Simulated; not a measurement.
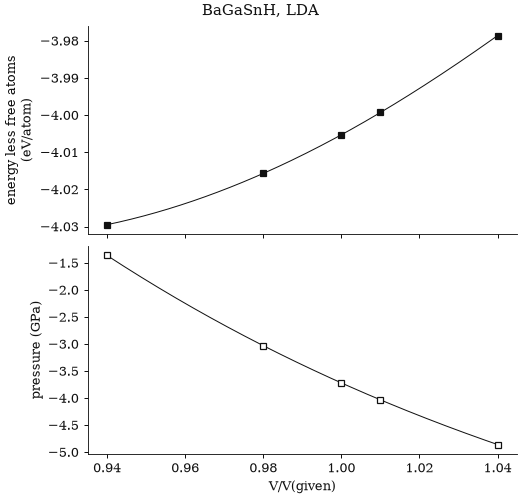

Caption: Energy less free atoms and pressure against V/V(given) for BaGaSnH, space group P3m1 (No. 156).

V(given) is 24.76 Å³/atom.

The energy less free atoms rises from −4.0295 eV/atom at V/V(given) 0.94 to −3.9786 eV/atom at 1.04. The pressure falls from −1.363 GPa at V/V(given) 0.94 to −4.860 GPa at 1.04.

How it was computed, with an electronic-structure code: periodic Kohn-Sham DFT of a crystal at fixed atoms, scaled to the stated factor times the given cell; pressure positive in compression, energy less spherical unpolarised free atoms. Level: LDA.

| setting | value |
| --- | --- |
| method | all-electron LAPW |
| relativity | scalar |
| k mesh | 6×6×5 |
| occupations | Fermi–Dirac |
| smearing width | 0.02 eV |
| basis error target | 0.5 (meV/atom) |
| nucleus | Gaussian |

Starting cell:
```cif
data_structure
_symmetry_space_group_name_H-M 'P 1'
_symmetry_Int_Tables_number 1
_cell_length_a 4.5914
_cell_length_b 4.5914
_cell_length_c 5.4257
_cell_angle_alpha 90.000
_cell_angle_beta 90.000
_cell_angle_gamma 120.000
_cell_volume 99.06
loop_
_atom_site_label
_atom_site_type_symbol
_atom_site_fract_x
_atom_site_fract_y
_atom_site_fract_z
_atom_site_occupancy
Ba1 Ba 0.33333 0.66667 0.00000 1
Ga1 Ga 0.00000 0.00000 0.58770 1
Sn1 Sn 0.66667 0.33333 0.45940 1
H1 H 0.00000 0.00000 0.90920 1
```

Caveats: no spin-orbit coupling on heavy atoms; small gap, it may come from the mesh; the volumes run don't bracket the minimum of the energy, so any equilibrium value is extrapolated; shape and atomic fractions are frozen while scaling, which makes layered, chain and framework solids too stiff.

One of the inputs:
```
crystal:
  lattice:
    - [4.5914004162, 0.0, 0.0]
    - [-2.2957002081, 3.9762693993, 0.0]
    - [0.0, 0.0, 5.4257]
  atoms:
    - { symbol: Ba, position: [0.3333333333, 0.6666666667, 0.0] }
    - { symbol: Ga, position: [0.0, 0.0, 0.5877] }
    - { symbol: Sn, position: [0.6666666667, 0.3333333333, 0.4594] }
    - { symbol: H, position: [0.0, 0.0, 0.9092] }
kpoints:
  mp_grid: { grid: [6, 6, 5] }
  band_path:
    path:
      - [0.0, 0.0, 0.0]
      - [0.5, 0.0, 0.0]
      - [0.3333333333, 0.3333333333, 0.0]
      - [0.0, 0.0, 0.0]
      - [0.0, 0.0, 0.5]
      - [0.5, 0.0, 0.5]
      - [0.3333333333, 0.3333333333, 0.5]
      - [0.0, 0.0, 0.5]
      - [0.5, 0.0, 0.5]
    npoints: 14
scf:
  occupations: { method: fermi_dirac, width: 0.02 }
hamiltonian:
  xc: lda
  pseudopotentials: { kind: all_electron, lapw: { basis_error: 0.0005 } }
output:
  forces: true
  stress: true
  eigenvalues: true
  fatbands: true
  populations: true
  dos: { projected: true, de: 0.2, e_range: [-14, 8] }
```

Command:
```bash
dft run input.yaml --threads 1 --pin off --max-ram 4096MiB --backend cpu --events-out ev --progress --plain --runs-dir out
```

Run times: 5 timed runs behind this (inputs of 4 atoms) took 2.1 to 4.1 min of wall time each (median 2.2 min), on one thread of Arm Neoverse V2. The hosts were shared, so the times are rough. The program was a development build.
